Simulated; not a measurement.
FeNi3

Input file:

```
crystal:
  lattice:
    - [-1.6803414421, 1.6803414421, 3.3660406411]
    - [1.6803414421, -1.6803414421, 3.3660406411]
    - [1.6803414421, 1.6803414421, -3.3660406411]
  atoms:
    - { symbol: Fe, position: [0.0, 0.0, 0.0], spin: 4.0 }
    - { symbol: Ni, position: [0.5, 0.5, 0.0], spin: 2.0 }
    - { symbol: Ni, position: [0.75, 0.25, 0.5], spin: 2.0 }
    - { symbol: Ni, position: [0.25, 0.75, 0.5], spin: 2.0 }
basis:
  ecutwfc: 420
kpoints:
  mp_grid: { grid: [16, 16, 16] }
hamiltonian:
  xc: pbesol
scf:
  occupations: { method: gaussian, width: 0.1 }
  lower_state_search: "off"
output:
  forces: true
  stress: true
  eigenvalues: true
  populations: true
  write_density: true
  write_potential: true
  elf: true
  volumetric_format: npy
magnetization:
  spin_polarized: true
```

Run with:

```sh
dft run input.yaml --threads 1 --pin off --max-ram 2560MiB --backend cpu --events-out ev --progress --plain --runs-dir out
```

Below, planes, directions and counts refer to the conventional cell (a = 3.36 Å, b = 3.36 Å, c = 6.73 Å, α = 90.00°, β = 90.00°, γ = 90.00°).

Space group I4/mmm; a cell that goes back to a database of computed crystals (as listed there, or changed since), not necessarily the ambient phase; computed pressure about 32 GPa in this cell; spin-polarised.

Method: DFT PBEsol, scalar-relativistic, plane waves, PAW.

The density is the valence pseudo-density of a PAW calculation; it isn't the true density close to the nuclei.

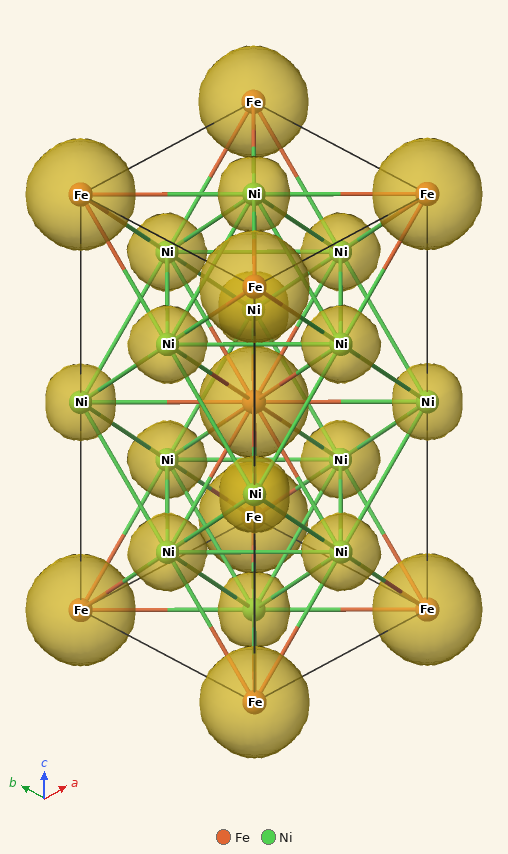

Figure 1. Isosurface of the spin density at +0.3 e/Å³ (yellow), seen at an oblique angle. Sticks mark near contacts.

Q: Which atoms carry the moments, and with what signs?

A: The largest spin moments sit on Fe: +2.6 μB (×2) in one cell of 8 atoms, with smaller moments on Ni (up to +0.63 μB): parallel main moments, as they must be, since the calculation's own cell holds one magnetic site. The cell of the calculation (4 atoms) carries 4.3 μB of net spin moment.

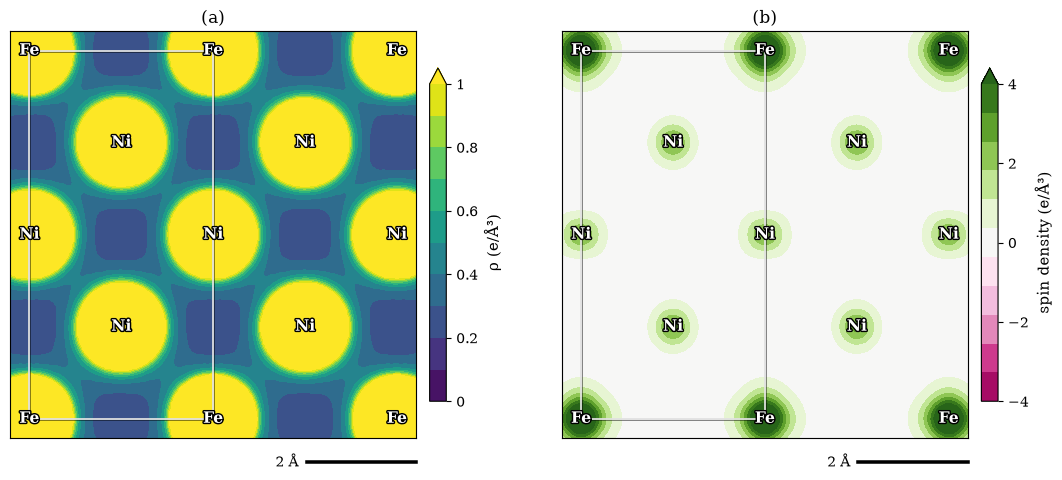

Figure 2. (a) valence charge density (pseudo); (b) spin density on the (010) plane of the conventional cell.

Q: Read the bonding off the picture.

A: Atoms in the plane: Fe and Ni.
Fe–Ni (2.38 Å): ρ at the midpoint is about 0.41 e/Å³.
Ni–Ni (2.38 Å): ρ at the midpoint is about 0.41 e/Å³.
Between the atoms the lowest density in this plane is 0.23 e/Å³.

Q: Does the calculation make it a metal, or give it a gap?

A: It is gapless in this calculation (a metal or semimetal).

Time and hardware: the PBEsol single point behind this (4 atoms in its input) took 2 min of wall time on one thread of Arm Neoverse V2, with a peak memory of 1 GiB. The host was shared, so the time is rough. The program was a development build.
